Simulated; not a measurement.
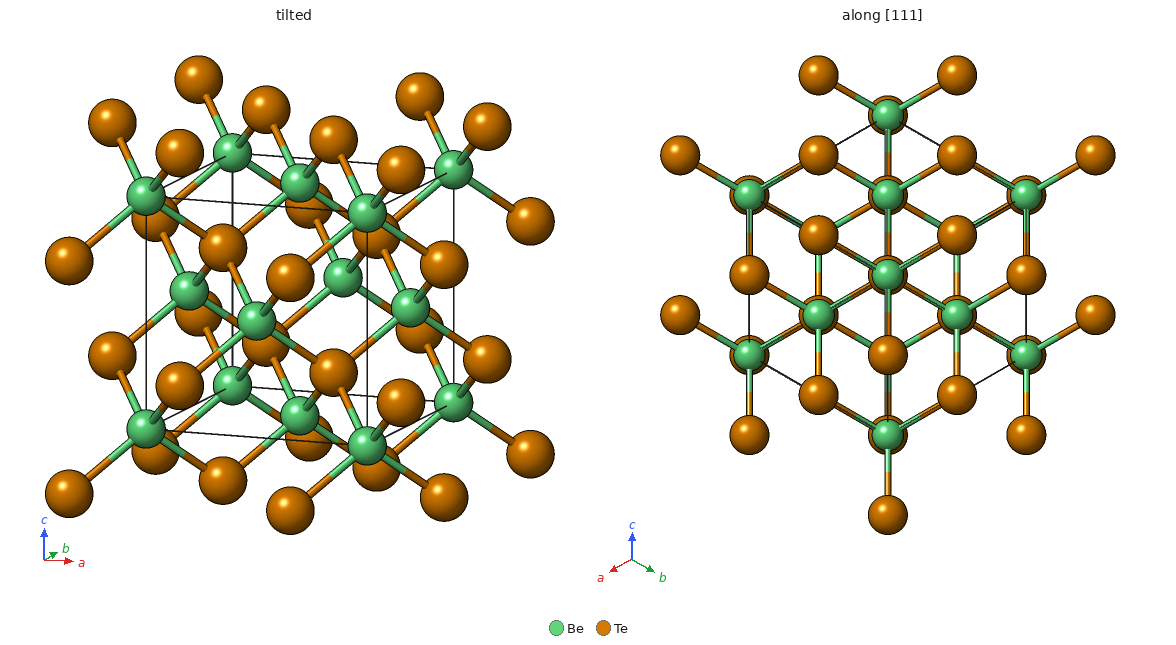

This ball-and-stick model is shown slightly off an axis and along [111]. Thin lines show the conventional unit cell, with boundary atoms drawn in all their periodic places. Some atoms of the next cells are drawn as well. Cell: a = 5.657 Å, b = 5.657 Å, c = 5.657 Å, α = 90.00°, β = 90.00°, γ = 90.00°.

Caption:

- Formula: BeTe.
- Space group: F-43m (No. 216). Lattice: face-centred cubic.
- The structure is of the kind named zinc blende (sphalerite type).
- It has 8 atoms to the cell (4 Be, 4 Te).
- Each Be atom has four Te in a tetrahedral arrangement at about 2.4 Å around it. Each Te has four Be in a tetrahedral arrangement at about 2.4 Å.
- The bonds build a three-dimensional framework.

Starting structure: a structure as deposited in the Crystallography Open Database. Earlier steps of the study may have refined or changed the cell and positions. It was run through an electronic-structure code as a DFT input.
